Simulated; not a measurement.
## Single-point calculation, with input and output: YGe4Sb15Te16 (part 2 of 2)

The same run, continued: YGe4Sb15Te16 (defect cell, 36 atoms in the cell); DFT PBE, scalar-relativistic, plane waves, PAW, spin-polarised; cutoff 420 eV, 3×3×1 k-mesh, Gaussian smearing of 0.05 eV, collinear spins. The structure derives from a Materials Project entry.

**Output, continued**
```
  k-point 1 ↑: bands = ["-34.0488", "-28.2196", "-28.2191", "-28.2190", "-28.2177", "-28.2175", "-28.2167", "-28.2122", "-28.2119", "-28.2118", ... 120 levels left out ..., "-19.7363", "-19.7305", "-19.7290", "-19.7229", "-19.7228", "-19.7116", "-19.7093", "-19.7084", "-19.6997", "-19.6695", "-19.6686", "-19.3268", "-19.3253", "-19.3251", "-19.3245", "-19.3226", "-19.3110", "-19.2249", "-19.2245", "-19.2219", "-19.2180", "-19.2153", "-19.2141", "-19.1960", "-19.1912", "-19.1910", "-15.8585", "-15.8584", "-15.8443",
      "-15.8443", "-15.8369", "-15.8241", "-15.8237", "-15.8223", "-15.8211", "-15.8201", "-15.8197", "-15.8163", "-15.8156", "-15.8152", "-15.8144", "-15.8144", "-15.8138", "-15.8117", "-15.8112", "-15.8108", "-14.0505", "-14.0503", "-14.0031", "-3.6929", "-3.4745", "-3.0514", "-2.9648", "-2.8334", "-2.5423", "-2.5245", "-2.4549", "-2.3892", "-2.3533", "-2.1837", "-2.1475", "-2.0664", "-1.9625", "-1.9326", "-1.8407", "-1.6098", "-0.9301", "-0.5047", "-0.2758",
      "-0.1985", "-0.1740", "-0.1393", "0.0750", "0.1973", "0.3104", "0.4778", "0.7654", "0.9259", "0.9529", "1.2196", "1.4033", "1.5879", "2.3003", "2.4357", "3.8883", "3.8967", "4.0588", "4.4646", "4.4673", "4.6326", "4.6825", "4.7094", "5.0440", "5.0773", "5.1315", "5.1478", "5.2499", "5.3803", "5.4034", "5.4530", "5.5080", "5.5726", "5.6510", "5.7122", "5.8019", "5.9290", "5.9493", "6.0584", "6.0972",
      "6.1410", "6.2508", "6.2776", "6.3826", "6.4153", "6.4922", "6.5980", "6.6096", "6.7149", "6.7519", "6.8518", "6.9847", "7.1160", "7.1638", "7.1804", "7.2965", "7.3067", "7.4469", "7.5163", "7.5633", "7.6173", "7.6438", "7.8538", "7.8828", "7.9312", "7.9775", "8.0018", "8.0461", "8.1107", "8.1665", "8.2844", "8.5204", "8.7068", "8.7103", "9.1753", "9.6148", "9.7214", "9.8647", "9.9223", "9.9843",
      "10.0811", "10.0859", "10.1951", "10.2494", "10.2852", "10.3580", "10.4057", "10.4299", "10.5178", "10.6130", "10.6638", "10.6937", "10.7376", "10.7936", "10.8720", "11.0299", "11.0517", "11.2266", "11.2712", "11.2950", "11.4094", "11.4760", "11.5064", "11.6702", "11.6941", "11.9757", "11.9785", "12.1568", "12.2494", "12.2791", "12.2896", "12.3900", "12.4455", "12.5636", "12.6789", "12.7234", "12.7599", "12.8862", "12.9201", "13.0256",
      "13.1431", "13.1593", "13.3441", "13.3718", "13.4906", "13.5159", "13.5602", "13.6641", "13.7206", "13.8574", "13.9355"]
  k-point 2 ↑: bands = ["-34.0488", "-28.2195", "-28.2192", "-28.2189", "-28.2177", "-28.2175", "-28.2167", "-28.2122", "-28.2120", "-28.2117", ... 120 levels left out ..., "-19.7362", "-19.7305", "-19.7290", "-19.7231", "-19.7226", "-19.7116", "-19.7093", "-19.7085", "-19.6997", "-19.6696", "-19.6685", "-19.3267", "-19.3256", "-19.3246", "-19.3244", "-19.3230", "-19.3110", "-19.2252", "-19.2242", "-19.2219", "-19.2180", "-19.2151", "-19.2143", "-19.1959", "-19.1918", "-19.1905", "-15.8585", "-15.8584", "-15.8443",
      "-15.8443", "-15.8369", "-15.8242", "-15.8236", "-15.8223", "-15.8211", "-15.8200", "-15.8198", "-15.8164", "-15.8155", "-15.8153", "-15.8146", "-15.8143", "-15.8139", "-15.8117", "-15.8110", "-15.8109", "-14.0505", "-14.0503", "-14.0031", "-3.6929", "-3.4745", "-3.0514", "-2.9649", "-2.8331", "-2.5426", "-2.5247", "-2.4550", "-2.3887", "-2.3537", "-2.1839", "-2.1470", "-2.0667", "-1.9625", "-1.9319", "-1.8412", "-1.6100", "-0.9300", "-0.5042", "-0.2758",
      "-0.1983", "-0.1745", "-0.1389", "0.0749", "0.1971", "0.3101", "0.4776", "0.7656", "0.9260", "0.9530", "1.2195", "1.4033", "1.5879", "2.3005", "2.4355", "3.8881", "3.8964", "4.0591", "4.4646", "4.4671", "4.6326", "4.6822", "4.7091", "5.0443", "5.0777", "5.1317", "5.1476", "5.2490", "5.3808", "5.4037", "5.4537", "5.5075", "5.5723", "5.6512", "5.7123", "5.8023", "5.9292", "5.9487", "6.0585", "6.0975",
      "6.1406", "6.2510", "6.2780", "6.3827", "6.4149", "6.4919", "6.5987", "6.6093", "6.7151", "6.7517", "6.8532", "6.9837", "7.1160", "7.1624", "7.1809", "7.2970", "7.3072", "7.4477", "7.5158", "7.5637", "7.6165", "7.6437", "7.8534", "7.8832", "7.9309", "7.9771", "8.0019", "8.0466", "8.1116", "8.1664", "8.2842", "8.5204", "8.7057", "8.7111", "9.1746", "9.6146", "9.7204", "9.8647", "9.9219", "9.9857",
      "10.0810", "10.0857", "10.1953", "10.2488", "10.2852", "10.3576", "10.4057", "10.4300", "10.5177", "10.6132", "10.6634", "10.6945", "10.7375", "10.7948", "10.8713", "11.0296", "11.0517", "11.2264", "11.2710", "11.2950", "11.4094", "11.4765", "11.5065", "11.6706", "11.6943", "11.9767", "11.9790", "12.1579", "12.2495", "12.2797", "12.2901", "12.3909", "12.4453", "12.5612", "12.6772", "12.7237", "12.7585", "12.8865", "12.9172", "13.0256",
      "13.1427", "13.1601", "13.3465", "13.3712", "13.4902", "13.5169", "13.5596", "13.6646", "13.7217", "13.8567", "13.9350"]
  k-point 4 ↓: bands = ["-34.0488", "-28.2196", "-28.2192", "-28.2190", "-28.2177", "-28.2174", "-28.2168", "-28.2122", "-28.2119", "-28.2118", ... 120 levels left out ..., "-19.7362", "-19.7305", "-19.7290", "-19.7231", "-19.7226", "-19.7116", "-19.7092", "-19.7085", "-19.6997", "-19.6697", "-19.6685", "-19.3267", "-19.3257", "-19.3246", "-19.3242", "-19.3232", "-19.3110", "-19.2252", "-19.2241", "-19.2219", "-19.2180", "-19.2150", "-19.2143", "-19.1959", "-19.1919", "-19.1904", "-15.8585", "-15.8584", "-15.8443",
      "-15.8443", "-15.8369", "-15.8242", "-15.8236", "-15.8223", "-15.8211", "-15.8200", "-15.8198", "-15.8163", "-15.8155", "-15.8153", "-15.8146", "-15.8143", "-15.8139", "-15.8117", "-15.8111", "-15.8109", "-14.0505", "-14.0503", "-14.0030", "-3.6929", "-3.4745", "-3.0514", "-2.9649", "-2.8329", "-2.5426", "-2.5246", "-2.4551", "-2.3887", "-2.3538", "-2.1840", "-2.1468", "-2.0669", "-1.9624", "-1.9317", "-1.8414", "-1.6099", "-0.9304", "-0.5037", "-0.2759",
      "-0.1983", "-0.1745", "-0.1390", "0.0750", "0.1971", "0.3101", "0.4776", "0.7657", "0.9259", "0.9528", "1.2190", "1.4035", "1.5883", "2.3005", "2.4354", "3.8880", "3.8963", "4.0592", "4.4647", "4.4670", "4.6326", "4.6820", "4.7090", "5.0445", "5.0778", "5.1316", "5.1474", "5.2488", "5.3809", "5.4039", "5.4540", "5.5074", "5.5723", "5.6512", "5.7122", "5.8023", "5.9292", "5.9486", "6.0587", "6.0976",
      "6.1404", "6.2511", "6.2782", "6.3827", "6.4149", "6.4917", "6.5988", "6.6092", "6.7151", "6.7514", "6.8536", "6.9834", "7.1161", "7.1619", "7.1809", "7.2971", "7.3072", "7.4478", "7.5157", "7.5638", "7.6163", "7.6437", "7.8534", "7.8832", "7.9308", "7.9769", "8.0019", "8.0468", "8.1120", "8.1663", "8.2842", "8.5206", "8.7054", "8.7110", "9.1745", "9.6147", "9.7203", "9.8646", "9.9219", "9.9859",
      "10.0811", "10.0855", "10.1952", "10.2485", "10.2853", "10.3575", "10.4057", "10.4300", "10.5176", "10.6132", "10.6632", "10.6947", "10.7375", "10.7951", "10.8711", "11.0296", "11.0517", "11.2265", "11.2710", "11.2950", "11.4092", "11.4766", "11.5065", "11.6709", "11.6944", "11.9772", "11.9790", "12.1580", "12.2496", "12.2802", "12.2901", "12.3910", "12.4452", "12.5601", "12.6770", "12.7237", "12.7582", "12.8865", "12.9163", "13.0255",
      "13.1429", "13.1605", "13.3473", "13.3710", "13.4902", "13.5171", "13.5595", "13.6650", "13.7221", "13.8562", "13.9349"]
--- Löwdin populations: 36 sites ---
  site symbol       q [e]    m [muB]
     0     Ge     14.0753     0.0000
     1     Ge     14.0753     0.0000
     2     Ge     14.1042    -0.0000
     3     Ge     14.0753     0.0000
     4      Y     10.4391     0.0000
     5     Sb     14.9507    -0.0000
     6     Sb     14.9508    -0.0000
     7     Sb     14.9507    -0.0000
     8     Sb     15.1970    -0.0000
     9     Sb     15.1973    -0.0000
    10     Sb     15.1971    -0.0000
    11     Sb     15.0007     0.0000
    12     Sb     14.7358     0.0000
    13     Sb     14.7360     0.0000
    14     Sb     14.7359     0.0000
    15     Sb     14.7162     0.0000
    16     Sb     14.7785     0.0000
    17     Sb     14.7901     0.0000
    18     Sb     14.7900     0.0000
    19     Sb     14.7902     0.0000
    20     Te     16.0705    -0.0000
    21     Te     16.0204    -0.0000
    22     Te     16.0208    -0.0000
    23     Te     16.0204    -0.0000
    24     Te     15.9942    -0.0000
    25     Te     15.9943    -0.0000
    26     Te     15.9943    -0.0000
    27     Te     16.0435    -0.0000
    28     Te     16.1279    -0.0000
    29     Te     16.1274    -0.0000
    30     Te     16.0490    -0.0000
    31     Te     16.1276    -0.0000
    32     Te     15.9531    -0.0000
    33     Te     15.9532    -0.0000
    34     Te     15.9356    -0.0000
    35     Te     15.9531    -0.0000
  spilling = 0.002424 (of n_electrons = 548.000000)
--- Bader charges: 36 sites ---
  site symbol  charge [e]  shift [e]    m [muB]
     0     Ge      0.4086     0.0000     0.0000
     1     Ge      0.4086     0.0000     0.0000
     2     Ge      0.3620     0.0001     0.0000
     3     Ge      0.4086     0.0000     0.0000
     4      Y      1.6529     0.0000     0.0000
     5     Sb      0.0441     0.0000     0.0000
     6     Sb      0.0439     0.0000     0.0000
     7     Sb      0.0441     0.0000     0.0000
     8     Sb     -0.3350     0.0000     0.0000
     9     Sb     -0.3353     0.0000     0.0000
    10     Sb     -0.3351     0.0000     0.0000
    11     Sb      0.0041     0.0000     0.0000
    12     Sb      0.5170     0.0000     0.0000
    13     Sb      0.5165     0.0000     0.0000
    14     Sb      0.5168     0.0000     0.0000
    15     Sb      0.5266     0.0000     0.0000
    16     Sb      0.4646     0.0000     0.0000
    17     Sb      0.4578     0.0000     0.0000
    18     Sb      0.4581     0.0000     0.0000
    19     Sb      0.4577     0.0000     0.0000
    20     Te     -0.4482     0.0000     0.0000
    21     Te     -0.4062     0.0000     0.0000
    22     Te     -0.4063     0.0000     0.0000
    23     Te     -0.4061     0.0000     0.0000
    24     Te     -0.4203     0.0000     0.0000
    25     Te     -0.4203     0.0000     0.0000
    26     Te     -0.4203     0.0000     0.0000
    27     Te     -0.4406     0.0000     0.0000
    28     Te     -0.5413     0.0000     0.0000
    29     Te     -0.5406     0.0000     0.0000
    30     Te     -0.3252     0.0000     0.0000
    31     Te     -0.5407     0.0000     0.0000
    32     Te     -0.2554     0.0000     0.0000
    33     Te     -0.2555     0.0000     0.0000
    34     Te     -0.2044     0.0000     0.0000
    35     Te     -0.2555     0.0000     0.0000
  estimated error of the sums over rays = 5.3e-4 e
```

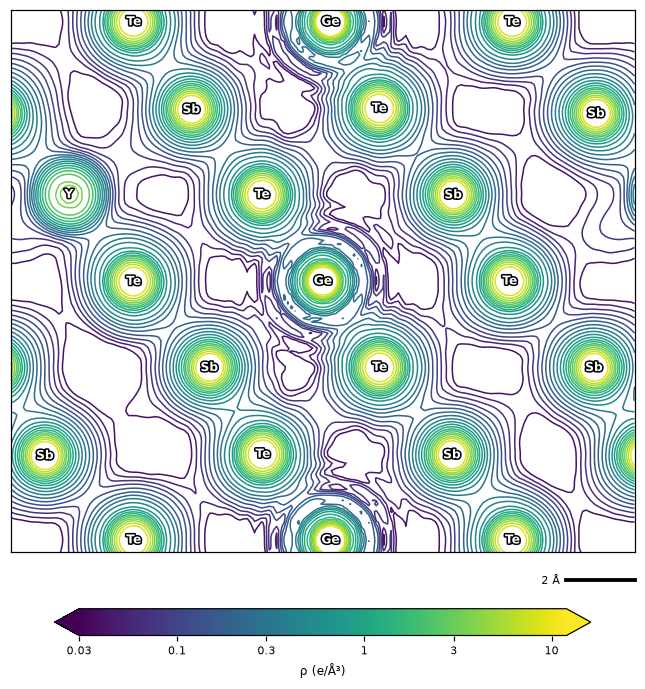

*Valence electron density on the (110) plane of the calculation cell.*

Atoms in the plane: Ge, Y, Sb and Te. Ge–Te (2.88 Å): the density is about 0.29 e/Å³ at the midpoint. Sb–Te (2.95 Å): ρ is about 0.33 e/Å³ halfway. Y–Te (3.13 Å): the density is about 0.23 e/Å³ at the midpoint. Ge–Te (2.99 Å): ρ at the midpoint is about 0.23 e/Å³. Sb–Te (3.04 Å): ρ is about 0.3 e/Å³ halfway. Away from the nuclei the density in this plane falls to 0.01 e/Å³ at its lowest. The plotted fields are those of the smooth pseudo-waves, so they aren't physical inside the PAW spheres.

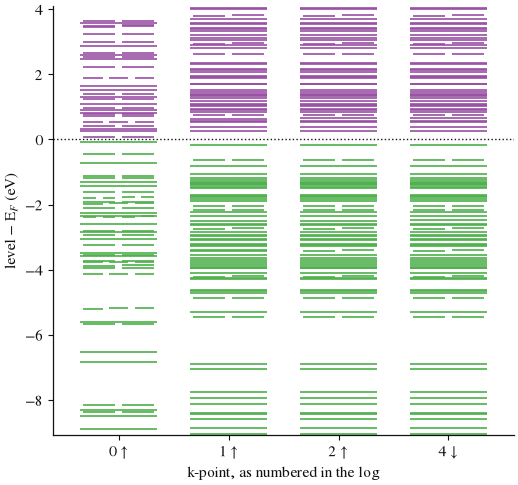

*Kohn–Sham levels near the Fermi level (dotted) at the few k-points that the log prints; levels within 0.02 eV of each other stand side by side.*

Among these points the highest filled and lowest empty levels are 0.16 eV apart, which is the gap on the mesh.

The run was set up as follows.

**Input**
```yaml
crystal:
  lattice:
    - [8.668499, 0.0, 0.0]
    - [-4.334249, 7.50714, 0.0]
    - [0.0, 0.0, 17.367316]
  atoms:
    - { symbol: Ge, position: [-0.0001633309, -0.0005217229, -0.0001819175] }
    - { symbol: Ge, position: [-0.0003805449, 0.499730389, 1.2082e-05] }
    - { symbol: Ge, position: [0.4998318476, -0.0004485982, 0.0127507484] }
    - { symbol: Ge, position: [0.5001930105, 0.4996707945, -3.813e-05] }
    - { symbol: "Y", position: [0.1663869625, 0.3324306636, 0.5766606789], spin: 0.2 }
    - { symbol: Sb, position: [0.1730658643, 0.8359127812, 0.5366896671] }
    - { symbol: Sb, position: [0.6630977189, 0.3258966026, 0.5366701566] }
    - { symbol: Sb, position: [0.6630614591, 0.8358721513, 0.5366850603] }
    - { symbol: Sb, position: [0.3233930323, 0.1755374643, 0.456129848], spin: 0.2 }
    - { symbol: Sb, position: [0.3233514912, 0.6463827705, 0.456179601], spin: 0.2 }
    - { symbol: Sb, position: [0.8524455621, 0.1755040662, 0.456149945], spin: 0.2 }
    - { symbol: Sb, position: [0.8330825276, 0.6658997803, 0.4527754552] }
    - { symbol: Sb, position: [0.3312931761, 0.1679017313, 0.7810276943] }
    - { symbol: Sb, position: [0.3314323116, 0.6626597731, 0.780876647] }
    - { symbol: Sb, position: [0.8367727817, 0.167879118, 0.7809745119] }
    - { symbol: Sb, position: [0.8331358898, 0.666026816, 0.8110771512] }
    - { symbol: Sb, position: [0.1665282952, 0.3329352181, 0.2179251943] }
    - { symbol: Sb, position: [0.1697157176, 0.8345088525, 0.2158203952] }
    - { symbol: Sb, position: [0.6650044223, 0.329881171, 0.2157688454] }
    - { symbol: Sb, position: [0.6649251077, 0.8345232054, 0.2158433539] }
    - { symbol: Te, position: [0.1664160887, 0.3325531394, 0.8985673424] }
    - { symbol: Te, position: [0.1685127283, 0.8336053823, 0.899691434] }
    - { symbol: Te, position: [0.6653968615, 0.3304961913, 0.8996837304] }
    - { symbol: Te, position: [0.6653739663, 0.833609531, 0.89970509] }
    - { symbol: Te, position: [0.3328828176, 0.1662574541, 0.0941273986] }
    - { symbol: Te, position: [0.3328867865, 0.6655404933, 0.0941216962] }
    - { symbol: Te, position: [0.8335813968, 0.166254306, 0.0941168801] }
    - { symbol: Te, position: [0.8330867039, 0.6659614917, 0.0946533401] }
    - { symbol: Te, position: [-0.001278987, -0.0028554105, 0.6839956598] }
    - { symbol: Te, position: [-0.0012716949, 0.5002952467, 0.6839492929] }
    - { symbol: Te, position: [0.4998020496, -0.0006268069, 0.6842921527] }
    - { symbol: Te, position: [0.5018507634, 0.5003037526, 0.6839820507] }
    - { symbol: Te, position: [-0.0003889289, -0.0009361463, 0.3115470669] }
    - { symbol: Te, position: [-0.0003892521, 0.4997025785, 0.3115367987] }
    - { symbol: Te, position: [0.4998405281, -0.0004729538, 0.3160583734] }
    - { symbol: Te, position: [0.5002536175, 0.4997267263, 0.3115429834] }
magnetization:
  spin_polarized: true
basis:
  ecutwfc: 420
  fft_grid_basis: typed
kpoints:
  mp_grid: { grid: [3, 3, 1] }
hamiltonian:
  xc: pbe
  pseudopotentials: { kind: paw }
scf:
  occupations: { method: gaussian, width: 0.05 }
output:
  forces: true
  stress: false
  eigenvalues: true
  bader: true
  write_density: true
  volumetric_format: npy
  populations: true
```

Run as:
```bash
dft run input.yaml --threads 8 --pin off --max-ram 16384MiB --backend cpu --events-out ev --progress --plain --runs-dir out
```

**Summary**

```csv
quantity,value
outcome,converged
electrons treated,548
free energy,−229979.6239 eV
Fermi energy,9.342 eV
gap on the k-point mesh,0.16 eV
net moment of the cell,0.00 μB
integrated absolute moment,0.00 μB
largest force (length of the vector),0.021 eV/Å
hardware,"8 threads of Arm Neoverse V1, 24 GiB of memory available, shared host"
wall time,4.8 min (CPU time 35 min)
peak memory,12 GiB
```

**Remarks**

The program warns: starting moments were lost or changed.
